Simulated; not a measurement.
# HgO2: a relaxation, part 3 of 3

Aim: for HgO2, relax the bulk.

DFT PBE+D3(BJ), scalar-relativistic, plane waves, PAW. Earlier steps stand in the parts before.

### 4 Relaxing cell and atoms

Input file input.yaml:

```yaml
crystal:
  lattice:
    - [2.8370040172, -2.2244290457, -0.4179189283]
    - [2.8370040172, 2.2244290457, -0.4179189283]
    - [-2.0378757826, 0.0, 4.0485233777]
  atoms:
    - { symbol: Hg, position: [0.0, 0.0, 0.0] }
    - { symbol: O, position: [0.448186414, 0.448186414, 0.3092854485] }
    - { symbol: O, position: [0.551813586, 0.551813586, 0.6907145515] }
basis:
  ecutwfc: 420
kpoints:
  mp_grid: { grid: [12, 12, 10] }
hamiltonian:
  xc: pbe
  dispersion: d3bj
scf:
  occupations: { method: gaussian, width: 0.01 }
output:
  forces: true
  stress: true
  eigenvalues: true
  write_density: true
  write_potential: true
  elf: true
  volumetric_format: npy
relax:
  adjacent_minimum: "off"
  f_tol: 0.005
  max_steps: 80
  cell: { stress_tol: 0.05 }
```

Started as:

```
$ dft run input.yaml --threads 4 --pin off --max-ram 7168MiB --backend cpu --events-out ev --progress --plain --runs-dir out
```

Output:

```text
Warning: RAYON_NUM_THREADS=4 ignored (pool sized by the plan → 4); use --threads N
Engine: dft, x86_64-unknown-linux-gnu
Pseudopotentials: kind: paw
Pseudopotential: Hg, paw, valence charge 20, recommended cutoff 420 eV (normal), Hg.paw
Pseudopotential: O, paw, valence charge 6, recommended cutoff 420 eV (normal), O.paw
Functional definition: PBE
  parameter kappa = 0.804
  parameter beta = 0.06672455060314922
  exchange = pbe_x(kappa = kappa, mu = beta*pi^2/3)
  correlation = pbe_c(beta = beta)
Crystal: 3 atoms, lattice volume = 47.309 Å³
Basis set: ecut = 420 eV, 915 PW (Γ), exchange–correlation on 50×50×64 points (8 copies of the dense FFT grid, shifted against one another)
Bands: 20, of which v1, the nominal top of the filled ones, is band 16 counted from 1 (15 counted from 0)
Symmetry: 4 space group operations
Space group: C2/m (ITA 12), of the structure as read, at distance tolerance 3.6e-5 Å
k-points: 398 of 1440
Non-local potential: Hg, projectors of the file, l = 0: 3, l = 1: 2, l = 2: 2, l = 3: 1
Non-local potential: O, projectors of the file, l = 0: 2, l = 1: 2, l = 2: 1
PAW form: soft (Blöchl's): semilocal exchange-correlation on the pseudo side does not see the compensation charge
PAW one-centre angular grid: Hg, 590 points (default); XC on 64 Gauss nodes
PAW one-centre angular grid: O, 110 points (default); XC on 64 Gauss nodes
Initial density: superposition of atomic densities (neutral atoms: chi_scale 0, normalization atom), corrected by the library's trained network
Initial wavefunctions: pseudopotential atomic-orbital guess
Functional: x = pbe(κ = 0.804, μ = 0.2195149727645171), c = pbe(β = 0.06672455060314922)
SCF iter   1: F=—  HF=-14943.688582 eV  |F-HF|=—  |Δ(HF+E_count)|=         —  Δρ=2.82e-3  dr2=1.67e-3  ethr=1.77e-3  ⟨swp⟩=6.0  Hψ=35823  notcnv=0
preconditioner: auto → none  [insulator: Δε(μ)=0.227 eV  Ē_g=12.385 eV  σ=0.010 eV  W_gap=1.00  n_scr=12 (ndim 8)  ℏωp=26.4 eV  f_vac=0.144  D(μ)=0.00/eV (n_scr^D=0)  ε∞_Penn≈5.6]
SCF iter   2: F=—  HF=-14943.690743 eV  |F-HF|=—  |Δ(HF+E_count)|=   2.16e-3  Δρ=1.28e-3  dr2=2.54e-4  ethr=5.21e-6  ⟨swp⟩=2.0  Hψ=17513  notcnv=0
SCF iter   3: F=—  HF=-14943.691077 eV  |F-HF|=—  |Δ(HF+E_count)|=   3.34e-4  Δρ=4.12e-4  dr2=5.34e-5  ethr=7.92e-7  ⟨swp⟩=2.0  Hψ=15522  notcnv=0
SCF iter   4: F=—  HF=-14943.691108 eV  |F-HF|=—  |Δ(HF+E_count)|=   3.14e-5  Δρ=1.82e-4  dr2=1.42e-5  ethr=1.67e-7  ⟨swp⟩=2.2  Hψ=11845  notcnv=0
SCF iter   5: F=—  HF=-14943.691107 eV  |F-HF|=—  |Δ(HF+E_count)|=   1.11e-6  Δρ=5.81e-5  dr2=5.99e-7  ethr=4.45e-8  ⟨swp⟩=2.2  Hψ=10470  notcnv=0
SCF iter   6: F=-14943.691108 eV  HF=-14943.691108 eV  |F-HF|=1.38e-8  |Δ(HF+E_count)|=   1.20e-6  Δρ=1.23e-5  dr2=4.73e-8  ethr=3.13e-10  ⟨swp⟩=9.1  Hψ=55093  notcnv=0
SCF 1 converged in 6 iterations: F = -14943.691108 eV  dr2 = 4.73e-8
relax step   1: F+E_penalty+E_count = -14943.69110811 eV  Δ(F+E_penalty+E_count) = +0.000e0 eV  max|allowed force component| = 1.731e-2 eV/Å  Δτ_max = 0.0000 Å  P = +0.160 GPa  Ω = 47.309 Å³  (6 SCF iters, dr2 threshold 1.00e-7 eV, accepted)
Crystal: 3 atoms, lattice volume = 47.521 Å³
Basis set: ecut = 420 eV, 913 PW (Γ), exchange–correlation on 50×50×64 points (8 copies of the dense FFT grid, shifted against one another)
Initial density: handed on by an earlier stage of this run
Initial wavefunctions: those handed on with the density
iter 1 solved again at ethr=1.79e-6 eV; its pass at ethr=3.10e-3 eV (dr2=5.72e-4 eV) is discarded
SCF iter   1: F=—  HF=-14943.692045 eV  |F-HF|=—  |Δ(HF+E_count)|=         —  Δρ=2.37e-3  dr2=5.87e-4  ethr=1.79e-6  ⟨swp⟩=2.0  Hψ=50176  notcnv=0
preconditioner: auto → none  [insulator: Δε(μ)=0.229 eV  Ē_g=12.363 eV  σ=0.010 eV  W_gap=1.00  n_scr=12 (ndim 8)  ℏωp=26.4 eV  f_vac=0.151  D(μ)=0.00/eV (n_scr^D=0)  ε∞_Penn≈5.6]
SCF iter   2: F=—  HF=-14943.692044 eV  |F-HF|=—  |Δ(HF+E_count)|=   1.53e-6  Δρ=1.08e-3  dr2=1.55e-4  ethr=1.79e-6  ⟨swp⟩=2.2  Hψ=12412  notcnv=0
SCF iter   3: F=—  HF=-14943.692061 eV  |F-HF|=—  |Δ(HF+E_count)|=   1.77e-5  Δρ=5.89e-4  dr2=6.14e-5  ethr=4.83e-7  ⟨swp⟩=2.1  Hψ=13058  notcnv=0
SCF iter   4: F=—  HF=-14943.692058 eV  |F-HF|=—  |Δ(HF+E_count)|=   3.45e-6  Δρ=1.15e-4  dr2=1.34e-6  ethr=1.92e-7  ⟨swp⟩=2.3  Hψ=10696  notcnv=0
SCF iter   5: F=-14943.692059 eV  HF=-14943.692059 eV  |F-HF|=1.50e-8  |Δ(HF+E_count)|=   7.12e-7  Δρ=1.45e-5  dr2=2.52e-8  ethr=9.37e-10  ⟨swp⟩=9.0  Hψ=54589  notcnv=0
SCF 2 converged in 5 iterations: F = -14943.692059 eV  dr2 = 2.52e-8
relax step   2: F+E_penalty+E_count = -14943.69205865 eV  Δ(F+E_penalty+E_count) = -9.505e-4 eV  max|allowed force component| = 1.095e-2 eV/Å  Δτ_max = 0.0066 Å  P = -0.019 GPa  Ω = 47.521 Å³  energy of the carried Pulay correction = -7.556e-4 eV  (5 SCF iters, dr2 threshold 3.00e-7 eV, accepted)
Crystal: 3 atoms, lattice volume = 47.677 Å³
Basis set: ecut = 420 eV, 921 PW (Γ), exchange–correlation on 50×50×64 points (8 copies of the dense FFT grid, shifted against one another)
iter 1 solved again at ethr=8.42e-6 eV; its pass at ethr=3.10e-3 eV (dr2=2.70e-3 eV) is discarded
SCF iter   1: F=—  HF=-14943.693226 eV  |F-HF|=—  |Δ(HF+E_count)|=         —  Δρ=5.55e-3  dr2=2.86e-3  ethr=8.42e-6  ⟨swp⟩=2.4  Hψ=48186  notcnv=0
preconditioner: auto → none  [insulator: Δε(μ)=0.235 eV  Ē_g=12.371 eV  σ=0.010 eV  W_gap=1.00  n_scr=12 (ndim 8)  ℏωp=26.3 eV  f_vac=0.156  D(μ)=0.00/eV (n_scr^D=0)  ε∞_Penn≈5.5]
SCF iter   2: F=—  HF=-14943.693421 eV  |F-HF|=—  |Δ(HF+E_count)|=   1.95e-4  Δρ=2.53e-3  dr2=6.62e-4  ethr=8.42e-6  ⟨swp⟩=2.3  Hψ=11658  notcnv=0
SCF iter   3: F=—  HF=-14943.693649 eV  |F-HF|=—  |Δ(HF+E_count)|=   2.28e-4  Δρ=1.25e-3  dr2=4.28e-4  ethr=2.07e-6  ⟨swp⟩=2.1  Hψ=14261  notcnv=0
SCF iter   4: F=—  HF=-14943.693579 eV  |F-HF|=—  |Δ(HF+E_count)|=   6.92e-5  Δρ=2.23e-4  dr2=5.66e-6  ethr=1.34e-6  ⟨swp⟩=2.4  Hψ=12506  notcnv=0
SCF iter   5: F=—  HF=-14943.693589 eV  |F-HF|=—  |Δ(HF+E_count)|=   9.36e-6  Δρ=3.68e-5  dr2=1.70e-7  ethr=7.51e-10  ⟨swp⟩=6.3  Hψ=51697  notcnv=0
SCF iter   6: F=-14943.693589 eV  HF=-14943.693589 eV  |F-HF|=1.76e-9  |Δ(HF+E_count)|=   1.08e-7  Δρ=3.46e-6  dr2=1.88e-9  ethr=5.31e-10  ⟨swp⟩=5.4  Hψ=46485  notcnv=0
SCF 3 converged in 6 iterations: F = -14943.693589 eV  dr2 = 1.88e-9
relax step   3: F+E_penalty+E_count = -14943.69358891 eV  Δ(F+E_penalty+E_count) = -1.530e-3 eV  max|allowed force component| = 1.769e-2 eV/Å  Δτ_max = 0.0162 Å  P = -0.015 GPa  Ω = 47.677 Å³  energy of the carried Pulay correction = -1.310e-3 eV  (6 SCF iters, dr2 threshold 2.40e-7 eV, accepted)
[... from here on, the SCF cycles and remarks between the steps are left out ...]
relax step   4: F+E_penalty+E_count = -14943.69371729 eV  Δ(F+E_penalty+E_count) = -1.284e-4 eV  max|allowed force component| = 7.111e-3 eV/Å  Δτ_max = 0.0016 Å  P = +0.010 GPa  Ω = 47.648 Å³  energy of the carried Pulay correction = -1.207e-3 eV  (5 SCF iters, dr2 threshold 1.96e-8 eV, accepted)
relax step   5: F+E_penalty+E_count = -14943.69380520 eV  Δ(F+E_penalty+E_count) = -8.790e-5 eV  max|allowed force component| = 2.551e-3 eV/Å  Δτ_max = 0.0005 Å  P = +0.017 GPa  Ω = 47.625 Å³  energy of the carried Pulay correction = -1.125e-3 eV  (5 SCF iters, dr2 threshold 3.16e-9 eV, accepted)
relax step   6: F+E_penalty+E_count = -14943.69555274 eV  Δ(F+E_penalty+E_count) = -1.748e-3 eV  max|allowed force component| = 3.734e-3 eV/Å  Δτ_max = 0.0000 Å  P = +0.065 GPa  Ω = 47.625 Å³  stress off target by 3.25e-1 GPa  SCF on the basis re-selected at this cell (its energy is not comparable with the rows above)  (6 SCF iters)
relax step   7: F+E_penalty+E_count = -14943.69651389 eV  Δ(F+E_penalty+E_count) = -9.612e-4 eV  max|allowed force component| = 1.747e-3 eV/Å  Δτ_max = 0.0073 Å  P = +0.077 GPa  Ω = 47.634 Å³  energy of the carried Pulay correction = +2.422e-4 eV  (5 SCF iters, dr2 threshold 2.63e-7 eV, accepted)
relax step   8: F+E_penalty+E_count = -14943.69628248 eV  Δ(F+E_penalty+E_count) = +2.314e-4 eV  max|allowed force component| = 3.348e-3 eV/Å  Δτ_max = 0.0044 Å  P = -0.020 GPa  Ω = 47.755 Å³  energy of the carried Pulay correction = -1.132e-4 eV  (5 SCF iters, dr2 threshold 6.61e-8 eV, accepted)
relax step   9: F+E_penalty+E_count = -14943.69625077 eV  Δ(F+E_penalty+E_count) = +3.171e-5 eV  max|allowed force component| = 3.747e-3 eV/Å  Δτ_max = 0.0002 Å  P = +0.003 GPa  Ω = 47.762 Å³  energy of the carried Pulay correction = -1.542e-4 eV  (4 SCF iters, dr2 threshold 1.79e-8 eV, accepted)
relax step  10: F+E_penalty+E_count = -14943.69683213 eV  Δ(F+E_penalty+E_count) = -5.814e-4 eV  max|allowed force component| = 3.797e-3 eV/Å  Δτ_max = 0.0000 Å  P = +0.010 GPa  Ω = 47.762 Å³  stress off target by 1.18e-1 GPa  SCF on the basis re-selected at this cell (its energy is not comparable with the rows above)  (6 SCF iters)
relax step  11: F+E_penalty+E_count = -14943.69736235 eV  Δ(F+E_penalty+E_count) = -5.302e-4 eV  max|allowed force component| = 1.730e-2 eV/Å  Δτ_max = 0.0066 Å  P = +0.089 GPa  Ω = 47.773 Å³  energy of the carried Pulay correction = +3.065e-4 eV  (6 SCF iters, dr2 threshold 3.47e-8 eV, accepted)
relax step  12: F+E_penalty+E_count = -14943.69708549 eV  Δ(F+E_penalty+E_count) = +2.769e-4 eV  max|allowed force component| = 4.935e-3 eV/Å  Δτ_max = 0.0006 Å  P = -0.036 GPa  Ω = 47.847 Å³  energy of the carried Pulay correction = +1.361e-5 eV  (5 SCF iters, dr2 threshold 5.40e-8 eV, accepted)
relax step  13: F+E_penalty+E_count = -14943.69715294 eV  Δ(F+E_penalty+E_count) = -6.745e-5 eV  max|allowed force component| = 6.960e-4 eV/Å  Δτ_max = 0.0002 Å  P = +0.000 GPa  Ω = 47.831 Å³  energy of the carried Pulay correction = +7.783e-5 eV  (5 SCF iters, dr2 threshold 7.79e-9 eV, accepted)
relax step  14: F+E_penalty+E_count = -14943.69722557 eV  Δ(F+E_penalty+E_count) = -7.263e-5 eV  max|allowed force component| = 5.240e-4 eV/Å  Δτ_max = 0.0000 Å  P = -0.004 GPa  Ω = 47.831 Å³  stress off target by 6.13e-2 GPa  SCF on the basis re-selected at this cell (its energy is not comparable with the rows above)  (6 SCF iters)
relax step  15: F+E_penalty+E_count = -14943.69744978 eV  Δ(F+E_penalty+E_count) = -2.242e-4 eV  max|allowed force component| = 4.010e-3 eV/Å  Δτ_max = 0.0032 Å  P = +0.002 GPa  Ω = 47.847 Å³  energy of the carried Pulay correction = +1.477e-4 eV  (6 SCF iters, dr2 threshold 9.39e-9 eV, accepted)
iter 1 solved again at ethr=2.18e-7 eV; its pass at ethr=3.10e-3 eV (dr2=6.99e-5 eV) is discarded
SCF iter   1: F=—  HF=-14943.697253 eV  |F-HF|=—  |Δ(HF+E_count)|=         —  Δρ=7.16e-5  dr2=1.28e-7  ethr=2.18e-7  ⟨swp⟩=3.0  Hψ=56329  notcnv=0
preconditioner: auto → none  [insulator: Δε(μ)=0.223 eV  Ē_g=12.370 eV  σ=0.010 eV  W_gap=1.00  n_scr=12 (ndim 8)  ℏωp=26.3 eV  f_vac=0.157  D(μ)=0.00/eV (n_scr^D=0)  ε∞_Penn≈5.5]
SCF iter   2: F=—  HF=-14943.697309 eV  |F-HF|=—  |Δ(HF+E_count)|=   5.63e-5  Δρ=3.55e-5  dr2=2.97e-8  ethr=4.01e-10  ⟨swp⟩=2.0  Hψ=12724  notcnv=0
SCF iter   3: F=—  HF=-14943.697323 eV  |F-HF|=—  |Δ(HF+E_count)|=   1.32e-5  Δρ=5.16e-6  dr2=1.01e-8  ethr=9.29e-11  ⟨swp⟩=2.0  Hψ=12736  notcnv=0
SCF iter   4: F=—  HF=-14943.697323 eV  |F-HF|=—  |Δ(HF+E_count)|=   2.48e-8  Δρ=1.25e-6  dr2=2.76e-10  ethr=3.14e-11  ⟨swp⟩=2.2  Hψ=11506  notcnv=0
SCF iter   5: F=-14943.697323 eV  HF=-14943.697323 eV  |F-HF|=7.13e-10  |Δ(HF+E_count)|=   6.48e-9  Δρ=4.10e-7  dr2=2.13e-11  ethr=1.00e-12  ⟨swp⟩=4.0  Hψ=38558  notcnv=0
SCF 16 converged in 5 iterations: F = -14943.697323 eV  dr2 = 2.13e-11
relax step  16: F+E_penalty+E_count = -14943.69732266 eV  Δ(F+E_penalty+E_count) = +1.271e-4 eV  max|allowed force component| = 4.129e-3 eV/Å  Δτ_max = 0.0000 Å  P = -0.002 GPa  Ω = 47.847 Å³  stress off target by 4.29e-2 GPa  SCF on the basis re-selected at this cell (its energy is not comparable with the rows above)  (5 SCF iters)
basis re-selected at this cell: Δ(F+E_penalty+E_count) = +1.271e-4 eV, ΔP = -0.004 GPa vs the last step (what re-selecting the basis moved, of the pressure what is left beyond the Pulay correction that the steps carried, after the strain that the cell walked since its last selection, with what the two solves' SCF thresholds leave and, on support functions, any second-order correction that the steps lacked; it is no measure of the basis error at this ecutwfc). This SCF's stress stands 4.29e-2 GPa from its target on what of the cell is left free (relax.cell.stress_tol is 5.00e-2 GPa) and its largest allowed force component is 4.13e-3 eV/Å (relax.f_tol is 5.00e-3 eV/Å): within both
SCF converged after 5 iterations
Free energy (F): -14943.697323 eV
Harris-Foulkes:  -14943.697323 eV  (|F-HF|=7.13e-10)
Internal energy: -14943.697323 eV  (E = F + TS)
E sigma→0 (E₀):  -14943.697323 eV
Fermi energy:    8.495483 eV
--- Per-component energies (eV) ---
  E_band       = -517.719280
  E_kinetic    = 947.129855
  E_local      = -3778.081011  (includes V_loc(G=0)·N_el)
  E_nonlocal   = 170.821352
  E_hartree    = 1549.541955
  E_xc         = -364.973400
  E_vxc        = -446.475115  (∫ρ·V_xc dr)
  E_paw        = -10258.828528  (= ΣΔE_a)
  E_vpaw       = -510.203714  (= ΣTr[D̂ρ^β])
  E_aug_tail   = 0.005622  (compensation charges beyond the density's cutoff)
  E_ewald      = -3208.812419
  E_disp       = -0.500748  (pairwise vdW)
  E_smearing   = -0.000000  (= −TS)
  E_closure    = -0.000000  (closes the sum)
  Σ components = -14943.697323   (vs F -14943.697323, Δ=0.00e0)
--- Forces (eV/Å), atoms counted from 1 ---
  atom   1  Hg     0.00000000     0.00000000     0.00000000
  atom   2  O      0.00010542     0.00000000    -0.00412880
  atom   3  O     -0.00010542     0.00000000     0.00412880
  max |Σ_I F_I| component: 0.00e0 eV/Å
--- Stress (GPa, compression-positive) ---
        0.010038       0.000000      -0.017631
        0.000000      -0.042874      -0.000000
       -0.017628      -0.000000       0.025546
  P = ⅓ Tr σ = -0.0024 GPa (-0.024 kbar)
--- Band table (eV; the first three rows and the last of 398) ---
  k-point 0: bands = ["-105.9564", "-54.5710", "-54.4027", "-54.3427", "-13.8224", "-7.1769", "-0.4769", "1.3368", "1.4830", "2.2402", "2.3271", "2.6724", "3.1095", "3.8869", "7.0261", "7.9875", "9.4904", "12.3121", "16.1482", "17.5405"]
  k-point 1: bands = ["-105.9564", "-54.5710", "-54.4027", "-54.3427", "-13.8005", "-7.2689", "-0.3215", "1.1996", "1.4246", "2.2523", "2.3263", "2.6531", "3.3506", "3.9881", "6.9738", "7.9489", "9.3321", "12.4499", "15.4455", "17.3188"]
  k-point 2: bands = ["-105.9564", "-54.5710", "-54.4028", "-54.3427", "-13.7416", "-7.5003", "0.0853", "0.9347", "1.2880", "2.2847", "2.3248", "2.6743", "3.8036", "4.2435", "6.8565", "7.8411", "8.9783", "12.7392", "14.1646", "16.8439"]
  k-point 397: bands = ["-105.9564", "-54.5733", "-54.4036", "-54.3441", "-13.5744", "-7.6396", "0.1889", "1.2943", "1.3762", "2.1601", "2.3074", "2.4953", "3.7266", "4.7737", "6.3686", "6.4003", "11.1965", "12.4301", "13.1903", "17.3049"]
--- Relaxed structure (12 steps of the walk, 12 accepted, 4 SCFs on fresh bases) ---
  F+E_penalty+E_count = -14943.69732266 eV   max|allowed force component| = 4.129e-3 eV/Å   (the final SCF, on the basis selected at the relaxed cell)
  cell:  # Å, volume = 47.8469 Å³
    - [2.971918061996869, -2.1178138713748598, -0.515782723867855]
    - [2.971918061996869, 2.1178138713748598, -0.515782723867855]
    - [-2.2532956517205074, -2.467817348835131e-17, 4.192079676945726]
  atoms:
    - { symbol: Hg, position: [-6.925795331448835e-21, -6.925795331448835e-21, -1.928332368968735e-20] }
    - { symbol: O, position: [0.4416415245370479, 0.4416415245370479, 0.31121360806028747] }
    - { symbol: O, position: [0.558358475462952, 0.558358475462952, 0.6887863919397127] }
```

Wall time 89 s (4 threads of Intel Xeon Platinum 8375C at 2.90GHz (Ice Lake), shared host); peak memory 0.68 GiB.

The steps of the relaxation:

```
step  energy from step 1 (eV/cell)  largest force component (eV/Å)  pressure (GPa)  volume (Å³)
   1                        0.0000                          0.0173            0.16        47.31
   2                       -0.0010                          0.0109           -0.02        47.52
   3                       -0.0025                          0.0177           -0.01        47.68
   4                       -0.0026                          0.0071            0.01        47.65
   5                       -0.0027                          0.0026            0.02        47.62
   6                       -0.0044                          0.0037            0.07        47.62
   7                       -0.0054                          0.0017            0.08        47.63
   8                       -0.0052                          0.0033           -0.02        47.75
   9                       -0.0051                          0.0037            0.00        47.76
  10                       -0.0057                          0.0038            0.01        47.76
  11                       -0.0063                          0.0173            0.09        47.77
  12                       -0.0060                          0.0049           -0.04        47.85
  13                       -0.0060                          0.0007            0.00        47.83
  14                       -0.0061                          0.0005            0.00        47.83
  15                       -0.0063                          0.0040            0.00        47.85
  16                       -0.0062                          0.0041            0.00        47.85
```

Step 1 is the start. Steps 6, 10, 14, 16 each repeat the geometry before them on a plane-wave basis chosen anew, so the energy can jump there without any move.

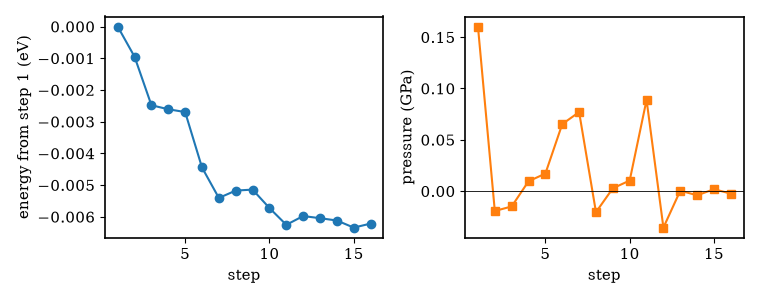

Energy and pressure along the relaxation.

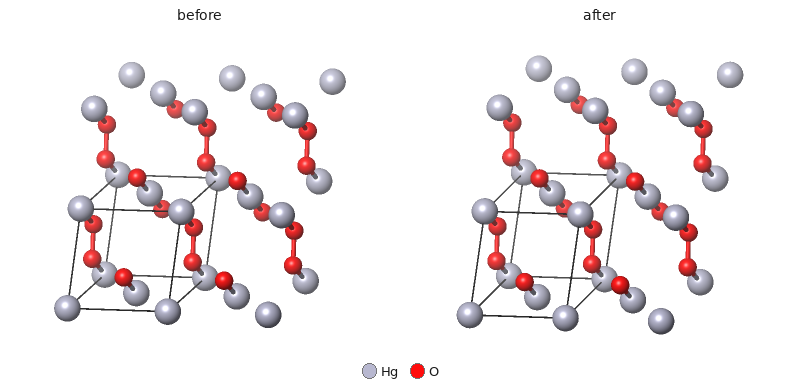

Before and after, at one scale.

Lengths and angles in the start's conventional setting:

|  | before | after | change |
| --- | --- | --- | --- |
| a (Å) | 5.735 | 6.033 | +5.2 % |
| b (Å) | 4.449 | 4.236 | -4.8 % |
| c (Å) | 4.532 | 4.759 | +5.0 % |
| β (°) | 125.10 | 128.10 | +2.4 % |
| volume (Å³/atom) | 15.77 | 15.95 | +1.1 % |
| shortest distance (Å) | 1.470 | 1.471 | +0.1 % |
| space group (0.01 Å) | C2/m | C2/m | same |

The run keeps the 4 symmetry operations of the start, so it could not have lowered the symmetry.

The maps below are laid out on this run's own conventional cell (a, b, c = 6.033, 4.236, 4.759 Å).

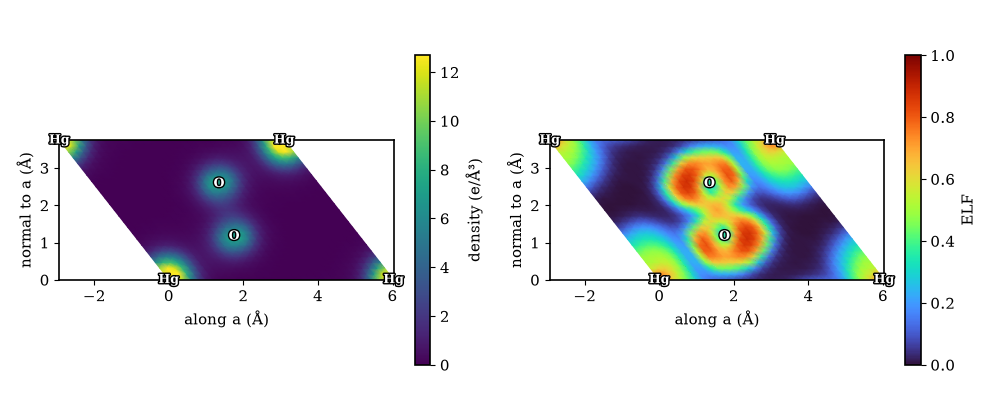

Density (left) and ELF (right) in a lattice plane of the grid's cell (edges 6.03 and 4.76 Å, at 0.000 of the third edge), which holds Hg and O. Only atoms in the plane are labelled; the density scale stops at 12.69 e/Å³. Both are smooth fields of the valence electrons: close to the nuclei they are not physical.

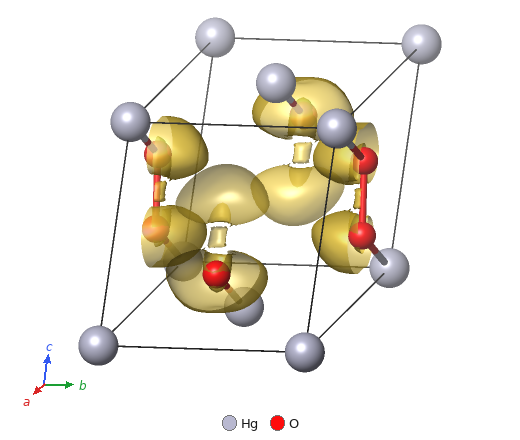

Surface of ELF = 0.65, drawn in one cell.

The highest ELF values outside the cores: 0.91 beside O, off the lines to its neighbours, 0.6 Å from O; 0.71 on the O–O line, 0.7 Å from O.

### 5 Results

The summary covers parts 1 to 3. Changes of volume or cell count from the first structure of part 1.

| quantity | value |
| --- | --- |
| bulk: relaxed cell (conventional) | a = 6.033 Å, b = 4.236 Å, c = 4.759 Å, α = 90.00°, β = 128.10°, γ = 90.00° |
| bulk: space group (0.01 Å) | C2/m (No. 12) |
| bulk: volume | 15.95 Å³/atom |

Relaxation raised the bulk's volume by 17.5 %. The shape changed too: the edges of the input's cell moved by +4.5, +4.5, +35.2 %. Spin-orbit coupling is left out, which matters for the bands of Hg.
